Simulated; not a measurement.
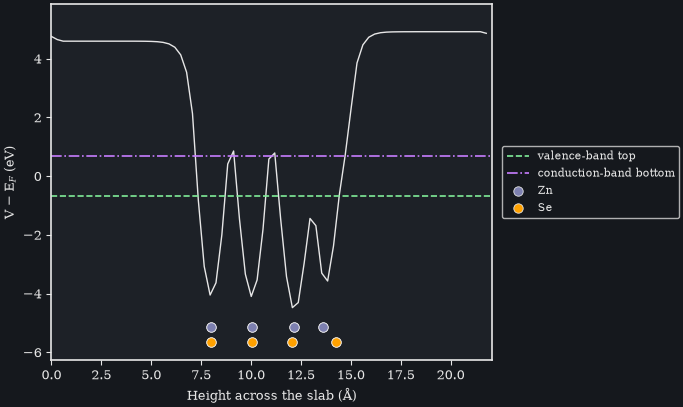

Plane-averaged electrostatic potential energy of an electron across the slab; circles at the bottom mark the heights of the atoms (positions after relaxation). System: a (110) slab cut from ZnSe (F-43m), ended by ZnSe planes, 16 atoms in the cell. DFT PBE, scalar-relativistic, plane waves, PAW, no spin polarisation, 2×3×1 k mesh, 420 eV cutoff.

From the vacuum level at the right face the ionisation potential is 5.60 eV and the electron affinity 4.24 eV; at the left face they are 5.28 and 3.92 eV. The slab's gap, their difference before rounding, is 1.36 eV. The vacuum levels differ by 0.32 eV, so the slab carries a dipole along its normal. Atoms held fixed in the relaxation can make the faces differ, or add to their difference. The outermost atoms are 6.2 Å apart, which leaves 15.8 Å of vacuum in a cell 22.1 Å high.

A run of the PBE relaxation behind this (16 atoms in its input) needed 47 s of wall time on 4 threads of Intel Xeon 6975P-C (Granite Rapids), with a peak memory of 2.3 GiB. The host was shared, so the time is rough. The program was a development build.
